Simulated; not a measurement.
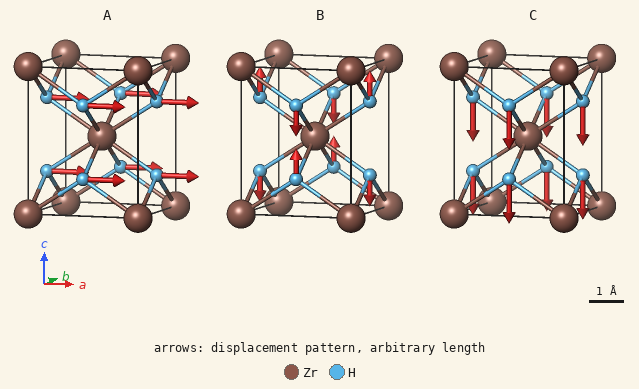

Modes of a crystal of ZrH$_{2}$, space group I4/mmm (No. 139), at the zone centre (one member of each degenerate set). The red arrows are the displacements of the atoms (eigenvector over the root of the mass), of arbitrary overall length and sign. The picture is a ball-and-stick view of the conventional cell (2 times the calculation's cell), seen slightly off an axis. Lengths and directions refer to the drawn axes.

Computed with DFT PBE, scalar-relativistic, plane waves, PAW.

The frequencies depend somewhat on the k-mesh and the smearing.

> Which are infrared-active and which Raman-active?

A is E_u, infrared-active by symmetry (1020 cm⁻¹). B is B₁g, Raman-active by symmetry (1265 cm⁻¹). C is A₂u, infrared-active by symmetry (1067 cm⁻¹). The crystal has a centre of inversion, so no mode is both. In a metal the free carriers screen the infrared response.

Time and hardware: a run of the PBE phonon calculation behind this took 1.9 min of wall time on one thread of Intel Xeon Platinum 8259CL (Skylake/Cascade Lake), with a peak memory of 1.1 GiB. The host was shared with other jobs. The program was a development build.
